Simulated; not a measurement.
# SrAlSiH: band-structure calculation

The run: band-structure calculation of SrAlSiH (4 atoms in the cell). Method and program: DFT, r2SCAN, plane waves, PAW, no spin polarisation.

The structure derives from a Materials Project entry. The geometry comes from this level: r2SCAN (a point of a series of strains). It belongs to a series of runs on one base structure; here: hydrostatic strain -0.3%. Figures and captions count atoms from 1; the log counts them from 0 in places.

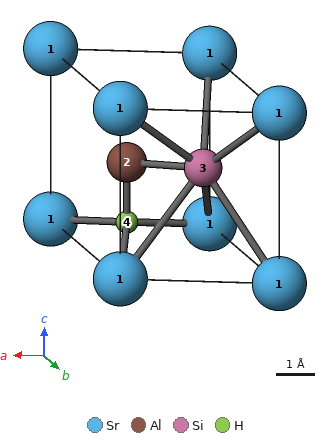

Figure 1. The input geometry (ball-and-stick view of the cell of the calculation, seen at an oblique angle; atoms are numbered from 1 in the order of the input).

**Input**
```yaml
crystal:
  lattice:
    - [4.2043444132, 0.0, 0.0]
    - [-2.1021722066, 3.6410690681, 0.0]
    - [0.0, 0.0, 4.9499396209]
  atoms:
    - { symbol: Sr, position: [0.0, 0.0, 0.0008704467] }
    - { symbol: Al, position: [0.6666666667, 0.3333333333, 0.4596275512] }
    - { symbol: Si, position: [0.3333333333, 0.6666666667, 0.553261239] }
    - { symbol: H, position: [0.6666666667, 0.3333333333, 0.1092407633] }
kpoints:
  mp_grid: { grid: [12, 12, 6] }
  band_path:
    path:
      - [0.0, 0.0, 0.0]
      - [0.5, 0.0, 0.0]
      - [0.3333333333, 0.3333333333, 0.0]
      - [0.0, 0.0, 0.5]
      - [0.5, 0.0, 0.5]
      - [0.3333333333, 0.3333333333, 0.5]
      - [-0.020833, 0.005208, -0.5]
      - [0.0, 0.5, 0.0]
    npoints: 1
hamiltonian:
  xc: r2scan
scf:
  occupations: { method: fixed }
  n_extra_bands: 5
output:
  forces: true
  stress: true
  eigenvalues: true
  write_density: true
  write_potential: true
  elf: true
  volumetric_format: npy
```

Run on 4 threads of AMD EPYC (Zen 4), 24 GiB of memory available, shared host.

Run as:
```bash
dft run input.yaml --threads 4 --pin off --max-ram 4608MiB --backend cpu --events-out ev --progress --plain --runs-dir out
```

**Output**
```
scf.n_extra_bands = 5 over 9 filled bands (N_el = 18.0): the run solves 14 bands
Engine: dft, x86_64-unknown-linux-gnu
Pseudopotentials: kind: paw
Pseudopotential: Sr, paw, valence charge 10, recommended cutoff 500 eV (meta_gga), Sr.paw
Pseudopotential: Al, paw, valence charge 3, recommended cutoff 500 eV (meta_gga), Al.paw
Pseudopotential: Si, paw, valence charge 4, recommended cutoff 500 eV (meta_gga), Si.paw
Pseudopotential: H, paw, valence charge 1, recommended cutoff 500 eV (meta_gga), H.paw
Functional definition: r2SCAN
  parameter k0 = 0.174
  parameter k1 = 0.065
  parameter a1 = 4.9479
  exchange = r2scan_x(k0 = k0, k1 = k1, a1 = a1)
  correlation = r2scan_c
Crystal: 4 atoms, lattice volume = 75.775 Å³
Basis set: ecut = 500 eV, 1921 PW (Γ), exchange–correlation on 128×128×160 points (64 copies of the dense FFT grid, shifted against one another)
Bands: 14, of which v1, the nominal top of the filled ones, is band 9 counted from 1 (8 counted from 0)
Symmetry: 6 space group operations
Space group: P3m1 (ITA 156), of the structure as read, at distance tolerance 4.2e-5 Å
k-points: 100 of 864 (time reversal used)
Non-local potential: Sr, projectors of the file, l = 0: 3, l = 1: 2, l = 2: 2
Non-local potential: Al, projectors of the file, l = 0: 2, l = 1: 2, l = 2: 1
Non-local potential: Si, projectors of the file, l = 0: 2, l = 1: 2, l = 2: 2
Non-local potential: H, projectors of the file, l = 0: 2, l = 1: 1
PAW form: soft (Blöchl's): semilocal exchange-correlation on the pseudo side does not see the compensation charge
PAW frozen core: Sr, regenerated for the run's functional (the file was generated under x = pbe(κ = 0.804, μ = 0.2195149727645171), c = pbe(β = 0.06672455060314922))
PAW frozen core: Al, regenerated for the run's functional (the file was generated under x = pbe(κ = 0.804, μ = 0.2195149727645171), c = pbe(β = 0.06672455060314922))
PAW frozen core: Si, regenerated for the run's functional (the file was generated under x = pbe(κ = 0.804, μ = 0.2195149727645171), c = pbe(β = 0.06672455060314922))
PAW one-centre angular grid: Sr, 302 points (default); XC on 160 Gauss nodes
PAW one-centre angular grid: Al, 302 points (default); XC on 160 Gauss nodes
PAW one-centre angular grid: Si, 302 points (default); XC on 160 Gauss nodes
PAW one-centre angular grid: H, 302 points (default); XC on 160 Gauss nodes
Initial density: superposition of atomic densities (neutral atoms: chi_scale 0, normalization atom), corrected by the library's trained network
Initial wavefunctions: pseudopotential atomic-orbital guess
Functional: x = r2scan, c = r2scan; τ floored in thin density (d = 2e-4 eV/Å³)
SCF iter   1: F=—  HF=-4752.581702 eV  |F-HF|=—  |Δ(HF+E_count)|=         —  Δρ=4.01e-3  dr2=1.19e-2  dr2_τ=1.80e-2  ethr=1.77e-3  ⟨swp⟩=5.4  Hψ=8201  notcnv=0  defer=169
preconditioner: auto → Resta (q_TF=auto, 2.147 Å⁻¹)  ε∞=4.0  [insulator: Δε(μ)=0.871 eV  Ē_g=7.813 eV  n_scr=20 (ndim 8)  ℏωp=13.5 eV  f_vac=0.000  ε∞_Penn≈4.0]
SCF iter   2: F=—  HF=-4752.644413 eV  |F-HF|=—  |Δ(HF+E_count)|=   6.27e-2  Δρ=2.82e-3  dr2=6.02e-3  dr2_τ=1.12e-4  ethr=6.61e-5  ⟨swp⟩=2.9  Hψ=3338  notcnv=0  defer=298
SCF iter   3: F=—  HF=-4752.644474 eV  |F-HF|=—  |Δ(HF+E_count)|=   6.13e-5  Δρ=8.15e-4  dr2=4.96e-4  dr2_τ=5.50e-5  ethr=3.35e-5  ⟨swp⟩=4.0  Hψ=2567  notcnv=0  defer=299
SCF iter   4: F=—  HF=-4752.644513 eV  |F-HF|=—  |Δ(HF+E_count)|=   3.91e-5  Δρ=2.49e-4  dr2=5.03e-5  dr2_τ=1.02e-6  ethr=2.76e-6  ⟨swp⟩=2.0  Hψ=1921  notcnv=0  defer=298
SCF iter   5: F=—  HF=-4752.644521 eV  |F-HF|=—  |Δ(HF+E_count)|=   7.69e-6  Δρ=3.19e-5  dr2=1.08e-6  dr2_τ=8.99e-8  ethr=2.80e-7  ⟨swp⟩=2.0  Hψ=1806  notcnv=0  defer=281
SCF iter   6: F=-4752.644521 eV  HF=-4752.644521 eV  |F-HF|=4.58e-8  |Δ(HF+E_count)|=   7.19e-7  Δρ=9.68e-6  dr2=8.70e-8  dr2_τ=1.72e-9  ethr=5.56e-10  ⟨swp⟩=16.7  Hψ=16176  notcnv=0
SCF 1 converged in 6 iterations: F = -4752.644521 eV  dr2 = 8.70e-8
  greatest PAW one-centre occupation: 0.988 electrons in one spin orbital (limit 2), on the Sr atom at site 0 (counted from 0), in its partial waves of l = 0
NSCF: frozen V_eff on 8 k-points
SCF converged after 6 iterations
Free energy (F): -4752.644521 eV
Harris-Foulkes:  -4752.644521 eV  (|F-HF|=4.58e-8)
Internal energy: -4752.644521 eV  (E = F + TS)
E sigma→0 (E₀):  -4752.644521 eV
Fermi energy:    6.793541 eV
--- Per-component energies (eV) ---
  E_band       = -96.441982
  E_kinetic    = 323.220504
  E_local      = -705.078541  (includes V_loc(G=0)·N_el)
  E_nonlocal   = 237.448629
  E_hartree    = 177.310210
  E_xc         = -261.338858
  E_vxc        = -271.202370  (∫ρ·V_xc dr)
  E_paw        = -3708.967010  (= ΣΔE_a)
  E_vpaw       = -48.273432  (= ΣTr[D̂ρ^β])
  E_aug_tail   = -0.000444  (compensation charges beyond the density's cutoff)
  E_vtau       = 12.821552  (kinetic-family band-sum trace: ∫τ·v_τ [+ j·A + Jᵃ·Aᵃ] dr)
  E_ewald      = -814.956434
  E_core_change = -0.282578  (= ΣΔE_core)
  E_smearing   = -0.000000  (= −TS)
  E_closure    = 0.000000  (closes the sum)
  Σ components = -4752.644521   (vs F -4752.644521, Δ=0.00e0)
--- Forces (eV/Å), atoms counted from 1 ---
  atom   1  Sr    -0.00000000    -0.00000000    -0.00259198
  atom   2  Al     0.00000000     0.00000000    -0.00405914
  atom   3  Si    -0.00000000    -0.00000000     0.01037746
  atom   4  H     -0.00000000    -0.00000000    -0.00376445
  max |Σ_I F_I| component: 3.81e-5 eV/Å
--- Stress (GPa, compression-positive) ---
        0.690181      -0.000000       0.000000
       -0.000000       0.690181      -0.000000
        0.000000      -0.000000       0.470723
  P = ⅓ Tr σ = 0.6170 GPa (6.170 kbar)
--- Band table (eV; the first three rows and the last of 100) ---
  k-point 0: bands = ["-29.5068", "-11.0052", "-10.8292", "-10.8292", "-2.9665", "2.1846", "5.4396", "6.2342", "6.2342", "8.8084", "10.1042", "10.1042", "11.6603", "11.6603"]
  k-point 1: bands = ["-29.5066", "-11.0211", "-10.8285", "-10.8285", "-2.8284", "1.7741", "5.8099", "6.3127", "6.3127", "8.9976", "9.6426", "9.6426", "11.2083", "11.2083"]
  k-point 2: bands = ["-29.5062", "-11.0524", "-10.8269", "-10.8269", "-2.5054", "1.0407", "6.4646", "6.4917", "6.4917", "9.1185", "9.1185", "9.4234", "10.3574", "10.3574"]
  k-point 99: bands = ["-29.4900", "-11.0126", "-10.9906", "-10.9701", "-0.4663", "0.5117", "2.8827", "3.7795", "5.6460", "9.4469", "11.6563", "12.0949", "12.3664", "12.5960"]
```

**File bands.tsv**
```
# k_distance	band_0	band_1	band_2	band_3	band_4	band_5	band_6	band_7	band_8	band_9	band_10	band_11	band_12	band_13
# fermi_ev = 6.793541
# lock_threshold_ev = 1e-6
# [0, 0, 0] at k_distance = 0.000000
# [0.5, 0, 0] at k_distance = 0.862821
# [0.3333333333, 0.3333333333, 0] at k_distance = 1.360972
# [0, 0, 0.5] at k_distance = 2.542253
# [0.5, 0, 0.5] at k_distance = 3.405074
# [0.3333333333, 0.3333333333, 0.5] at k_distance = 3.903224
# [-0.020833, 0.005208, -0.5] at k_distance = 5.531546
# [0, 0.5, 0] at k_distance = 6.610356
# levels_relative_to = fermi_ev
# free_energy_ev = -4752.644521
# largest_residual_norms_ev = 4.869e-4 1.516e-3 1.996e-3 2.153e-3 1.524e-3 1.736e-3 1.281e-3 1.561e-3 1.136e-3 1.421e-3 2.201e-3 1.727e-3 1.964e-3 3.333e-3
0.000000	-36.300374	-17.798725	-17.622766	-17.622766	-9.760019	-4.608960	-1.353991	-0.559365	-0.559365	2.014866	3.310681	3.310681	4.866759	4.866759
0.862821	-36.286076	-17.877638	-17.753731	-17.672605	-7.653568	-6.502131	-3.308923	-1.496976	-0.617956	0.894935	2.692090	3.306973	3.536786	6.356195
1.360972	-36.284288	-17.815795	-17.773859	-17.748528	-7.193089	-6.503576	-3.669752	-2.782113	-0.682543	1.407943	3.172216	4.356182	5.307449	6.315760
2.542253	-36.299474	-17.861464	-17.619702	-17.619702	-9.100519	-6.117399	-0.197498	-0.197498	0.000000	2.140886	2.140886	2.783571	3.196462	3.196462
3.405074	-36.285329	-17.863717	-17.791733	-17.668360	-7.748852	-5.864824	-4.124887	-1.805788	-1.452943	1.714748	3.698183	5.057219	5.289669	6.344433
3.903224	-36.283560	-17.806170	-17.784116	-17.763630	-7.259879	-6.281861	-3.910870	-3.014088	-1.147520	2.653344	4.862757	5.301398	5.572909	5.802508
5.531546	-36.299426	-17.861226	-17.620585	-17.619873	-9.097759	-6.113830	-0.245563	-0.209657	0.001693	2.155872	2.157733	2.802022	3.201169	3.202898
6.610356	-36.286076	-17.877638	-17.753731	-17.672605	-7.653568	-6.502131	-3.308923	-1.496976	-0.617956	0.894935	2.692090	3.306973	3.536786	6.356195
```

**File rho_z.tsv**
```
# z_ang	rho[e/angstrom^3]
# format = dft-planar-average/11
# lattice	4.204344413	0.000000000	0.000000000
# lattice	-2.102172207	3.641069068	0.000000000
# lattice	0.000000000	0.000000000	4.949939621
# sites	4
# site	38	-0.000000000	-0.000000000	0.004308659
# site	13	2.102172207	1.213689689	2.275128627
# site	14	-0.000000000	2.427379379	2.738609728
# site	1	2.102172207	1.213689689	0.540735182
0.000000	4.523960e-1
0.123748	4.601322e-1
0.247497	4.593250e-1
0.371245	4.396381e-1
0.494994	3.949228e-1
0.618742	3.292171e-1
0.742491	2.584647e-1
0.866239	1.995909e-1
0.989988	1.592481e-1
1.113736	1.361935e-1
1.237485	1.264070e-1
1.361233	1.257852e-1
1.484982	1.312234e-1
1.608730	1.408466e-1
1.732479	1.537384e-1
1.856227	1.691806e-1
1.979976	1.856721e-1
2.103724	2.006731e-1
2.227473	2.119098e-1
2.351221	2.186074e-1
2.474970	2.213994e-1
2.598718	2.212846e-1
2.722467	2.190315e-1
2.846215	2.149814e-1
2.969964	2.091454e-1
3.093712	2.012917e-1
3.217461	1.909912e-1
3.341209	1.778791e-1
3.464958	1.624588e-1
3.588706	1.467899e-1
3.712455	1.341802e-1
3.836203	1.286562e-1
3.959952	1.348220e-1
4.083700	1.574774e-1
4.207449	1.996548e-1
4.331197	2.589743e-1
4.454946	3.249967e-1
4.578694	3.825369e-1
4.702443	4.209076e-1
4.826191	4.411585e-1
```

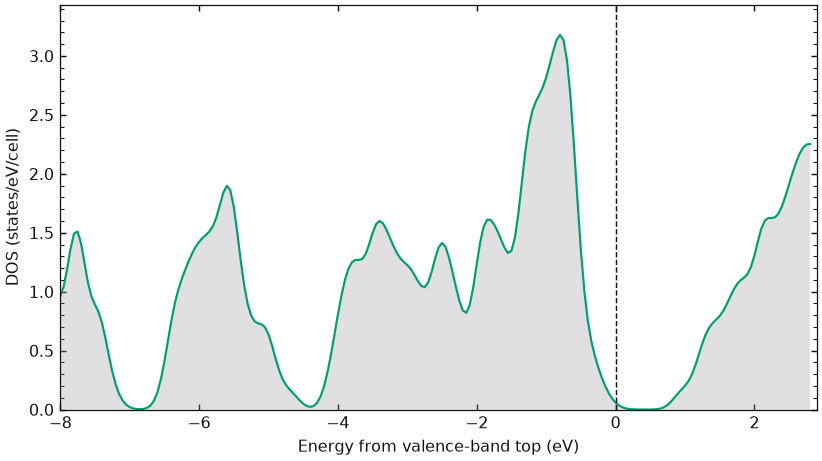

Figure 2. Density of states (the curve is built from the levels of the k mesh with Gaussians 0.3 eV wide, which also blur the band edges), with energies from the valence-band top. There is a gap of 0.89 eV on the k-point mesh. Small ripples come from the finite k-point mesh.

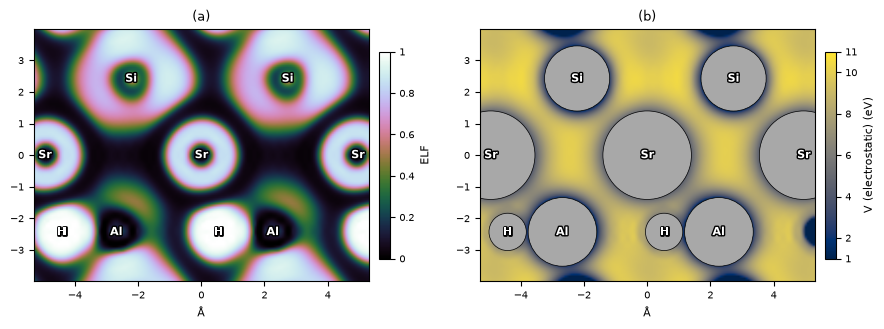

Figure 3. (a) electron localisation function; (b) electrostatic potential energy of an electron on the (110) plane of the conventional cell. Grey discs, where drawn, cover atomic cores. The section cuts through Sr, Al, Si and H sites. Al–H (1.73 Å): the ELF climbs to about 1 towards the hydrogen, as it does in any bond to H. Sr–H (2.49 Å): the ELF climbs to about 1 towards the hydrogen. Sr–Si (3.29 Å): the ELF peaks at about 0.80 in the valence shell of Si, 1.1 Å from its nucleus, and drops to about 0.10 between the two atoms, as expected for two separate closed shells. Sr–Si (3.66 Å): the ELF peaks at about 0.75 in the valence shell of Si, 1.1 Å from its nucleus, and drops to about 0.05 between the two atoms, as expected for ionic bonding with no shared pair. The strong features right at Sr lie inside the PAW spheres (semicore, d or f shells) and say nothing about bonding. Outside the cores the potential energy rises away from the atoms and is highest about 1.8 Å from the nearest atoms; outside the discs it spans about 9 eV, and its zero is arbitrary. The fields are those of the smooth PAW valence density.

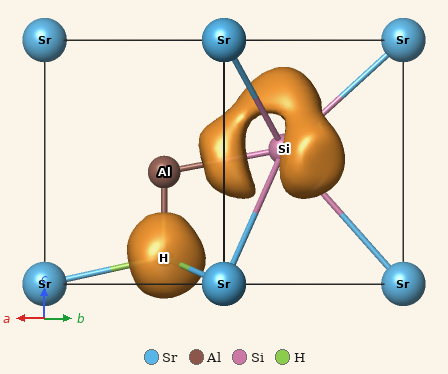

Figure 4. Isosurface of the electron localisation function at 0.8 (orange), seen along [110]. Core shells and regions of very low density are left out. Sticks mark near contacts. The outline is the cell set on symmetry axes. Profiles from the grid: Al–H (1.73 Å): the ELF climbs to about 1 towards the hydrogen.

**Summary**

```csv
quantity,value
outcome,converged
space group (tolerance 0.01 Å),P3m1 (156)
electrons treated,18
free energy,−4752.6445 eV
Fermi energy,6.794 eV
gap on the k-point mesh,0.89 eV
pressure,0.62 GPa
largest force (length of the vector),0.010 eV/Å
wall time,5.3 s (CPU time 20 s)
peak memory,0.69 GiB
```
